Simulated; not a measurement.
System: Cu3Sn, space group Fm-3m (No. 225), 4 atoms in the primitive cell. The cell is scaled at fixed shape and fractional positions; at the middle volume, cubic a = 6.166 Å. LDA, built-in PAW, no spin polarisation, no spin-orbit coupling, 8×8×8 k mesh, 420 eV cutoff, Fermi-Dirac smearing of 0.05 eV.

It is a metal. At 14.65 Å³/atom some levels near the Fermi level are Γ single above at +1.16 eV, K single above at +0.78 eV and X single above at +0.31 eV (named by k point, degeneracy and side).

Q: How does each level move against the Fermi level from 13.77 Å³/atom to 15.53 Å³/atom?

A: Γ single above goes from +1.53 to +0.84 eV, K single above goes from +0.92 to +0.67 eV and X single above goes from +0.46 to +0.19 eV.

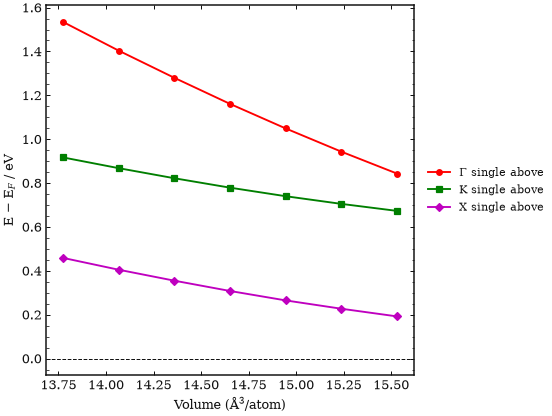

Levels at named k points against volume, from the Fermi level of each run. Each is named by its point, its degeneracy (spin aside) and its side of the Fermi level at the middle volume, where it is the nearest level on that side.

| volume | Γ single above (eV) | K single above (eV) | X single above (eV) |
| --- | --- | --- | --- |
| 13.77 Å³/atom | 1.53 | 0.92 | 0.46 |
| 14.07 Å³/atom | 1.40 | 0.87 | 0.41 |
| 14.36 Å³/atom | 1.28 | 0.82 | 0.35 |
| 14.65 Å³/atom | 1.16 | 0.78 | 0.31 |
| 14.95 Å³/atom | 1.05 | 0.74 | 0.27 |
| 15.24 Å³/atom | 0.94 | 0.70 | 0.23 |
| 15.53 Å³/atom | 0.84 | 0.67 | 0.19 |

Spin-orbit coupling is left out, which matters for Sn. The PAW data sets were made with another functional. The cell comes from a database of computed structures, and whether it is the stable form of this composition wasn't checked. The Fermi level is that of this mesh and smearing. The pressure runs from −4 to −14 GPa along the series.

Cost: 7 timed runs behind this (LDA single point; inputs of 4 atoms) took 1.6 to 2.6 s of wall time each (median 1.7 s), on 2 threads of Arm Neoverse V2. Launch command: `dft run input.yaml --threads 2 --pin off --max-ram 5632MiB --backend cpu --events-out ev --progress --plain --runs-dir out`. The hosts were shared, so the times are rough. The program was a development build.
